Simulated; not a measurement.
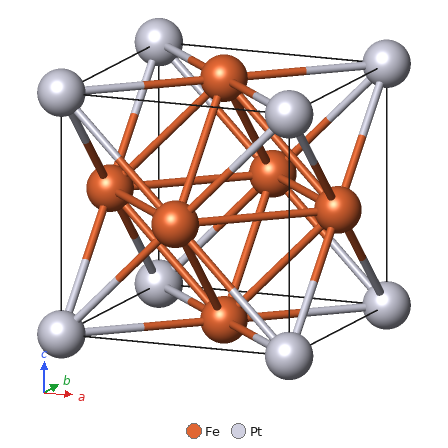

System: Fe₃Pt, space group Pm-3m (No. 221). The picture shows the cell.

The given structure:
```
CELL_PARAMETERS angstrom
3.87000 0.00000 0.00000
0.00000 3.87000 0.00000
0.00000 0.00000 3.87000
ATOMIC_POSITIONS crystal
Fe 0.00000 0.50000 0.50000
Fe 0.50000 0.00000 0.50000
Fe 0.50000 0.50000 0.00000
Pt 0.00000 0.00000 0.00000
```

One of the inputs:
```
crystal:
  lattice:
    - [3.87, 0.0, 0.0]
    - [0.0, 3.87, 0.0]
    - [0.0, 0.0, 7.74]
  atoms:
    - { symbol: Fe, position: [0.0, 0.5, 0.25], spin: 4.0 }
    - { symbol: Fe, position: [0.5, 0.0, 0.25], spin: 4.0 }
    - { symbol: Fe, position: [0.5, 0.5, 0.0], spin: 4.0 }
    - { symbol: Pt, position: [0.0, 0.0, 0.0] }
    - { symbol: Fe, position: [0.0, 0.5, 0.75], spin: -4.0 }
    - { symbol: Fe, position: [0.5, 0.0, 0.75], spin: -4.0 }
    - { symbol: Fe, position: [0.5, 0.5, 0.5], spin: -4.0 }
    - { symbol: Pt, position: [0.0, 0.0, 0.5] }
basis:
  ecutwfc: 420
kpoints:
  mp_grid: { grid: [12, 12, 6] }
hamiltonian:
  xc: pbe
scf:
  occupations: { method: gaussian, width: 0.1 }
  lower_state_search: "off"
output:
  forces: true
  stress: true
  eigenvalues: true
  populations: true
magnetization:
  spin_polarized: true
```

How it was computed, with an electronic-structure code: several magnetic starts of one crystal ranked at fixed atoms, signs over the magnetic atoms (u up, d down), a propagation vector with a half doubling the cell with reversed moments; plane-wave DFT of a periodic cell. Level: PBE.

```csv
setting,value
cell charge,0 e
exact exchange fraction,0
potentials,PAW default
wave cutoff,420 eV
k mesh,12x12x12
k shift,none
occupation rule,Gaussian
occupation width,0.1 eV
```

The k mesh is that of the cell as given; doubled cells use half as many points along the doubled vectors; key: 1 = non-magnetic; 2 = ferromagnetic; 3 = parallel large; 4 = ferrimagnetic (signs uud); 5 = antiferromagnetic doubled q=(0 0 1/2); 6 = antiferromagnetic doubled q=(0 1/2 1/2); 7 = antiferromagnetic doubled q=(1/2 1/2 1/2); 8 = parallel small.

What does the calculation give for the energy above the lowest of each magnetic start?

Among these starts the lowest are no. 2, no. 3 and no. 8, which are equal within what the calculation resolves; the next, no. 5, is 52 meV/atom higher. In rising order: no. 2 (0), no. 3 (0), no. 8 (0), no. 5 (52), no. 6 (85), no. 4 (137), no. 7 (140), no. 1 (507), in meV/atom. The largest site moment, in μB, is 0.000 for no. 1, 2.929 for no. 2, 2.929 for no. 3, 2.733 for no. 4, 2.865 for no. 5, 2.846 for no. 6, 2.794 for no. 7 and 2.929 for no. 8. The final order is non-magnetic for no. 1, ferromagnetic for no. 2, ferromagnetic for no. 3, ferrimagnetic for no. 4, antiferromagnetic for no. 5, antiferromagnetic for no. 6, antiferromagnetic for no. 7 and ferromagnetic for no. 8.

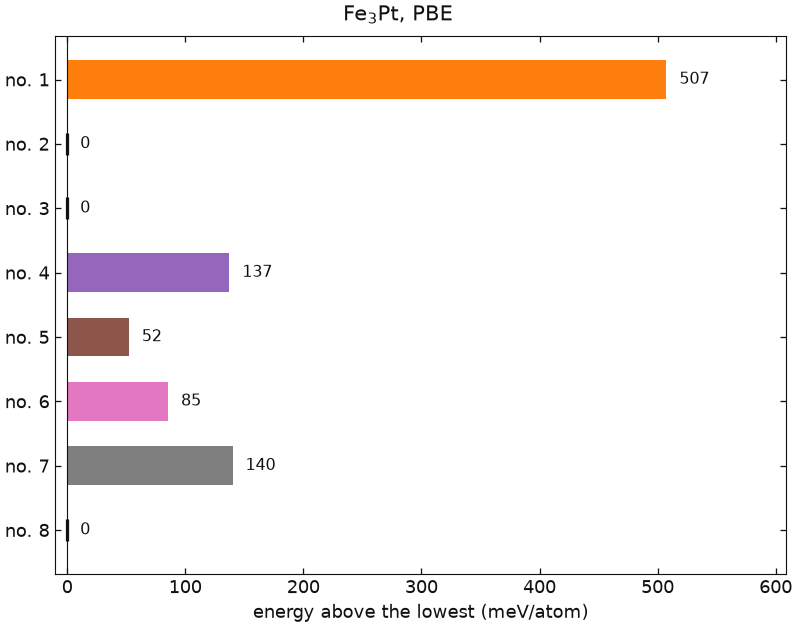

Time and hardware: 8 timed runs behind this (PBE single point; inputs of 4 to 8 atoms) took 4.8 s to 3.9 min of wall time each (median 45 s), on 2 threads (processor not recorded). The program was a development build.
